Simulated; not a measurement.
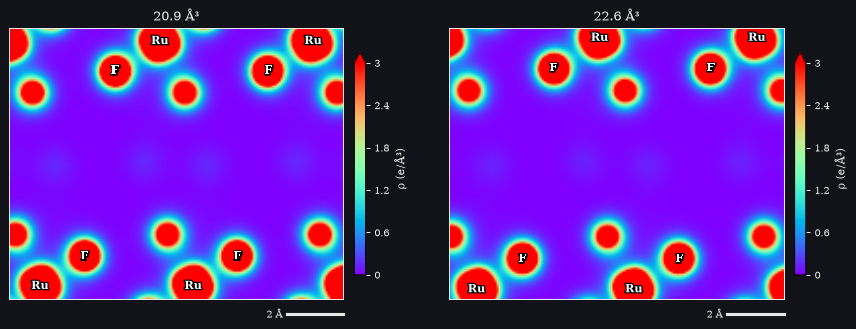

RuF3. The valence electron density of cells scaled evenly to different volumes (given per atom above each panel), on the (011) plane of each (indices in the axes of the cell below), at one length scale and on one colour scale.

A structure from a database of computed crystals, not necessarily the ambient phase.

Theory: Kohn-Sham DFT of a periodic cell, PBE, built-in PAW.

In a PAW calculation such maps are meaningful between the atoms, not at the nuclei.

The largest cell:

```xyz
8
Lattice="3.1602 -4.5519 0.0000 3.1602 4.5519 0.0000 -1.2821 0.0000 6.2826" Properties=species:S:1:pos:R:3 pbc="T T T"
Ru    0.0000    0.0000    0.0000
Ru   -0.6411    0.0000    3.1413
F     0.9228    0.8793    2.4129
F     2.1986   -3.2095    4.7120
F     4.7566    0.8793    0.7284
F     4.1155   -0.8793    3.8697
F     2.8397    3.2095    1.5707
F     0.2817   -0.8793    5.5542
```

| volume (Å³/atom) | Ru–F contact in the plane (Å) | ρ at its midpoint (e/Å³) | pressure (GPa) | 
| --- | --- | --- | --- |
| 20.89 | 1.886 | 0.991 | −1.6 | 
| 22.17 | 1.924 | ? | ? | 
| 22.59 | 1.936 | 0.868 | −5.9 | 

What values belong in the row with question marks?

Answer. Over the known rows ln ρ falls by 2.65 per Å of Ru–F distance (the line through the two), which gives 0.896 e/Å³ at 1.924 Å; the calculation gives 0.897 e/Å³. For the pressure, a straight line in volume between the neighbouring rows gives −4.8 GPa; the calculation gives −5.0.

Timing: 3 timed runs behind this (PBE single point; inputs of 8 atoms) needed 6.7 to 8.8 s of wall time each, on 4 threads of Intel Xeon Platinum 8488C (Sapphire Rapids). Launch command: `dft run input.yaml --threads 4 --pin off --max-ram 10240MiB --backend cpu --events-out ev --progress --plain --runs-dir out`. The hosts were shared, so the times are rough. The program was a development build.
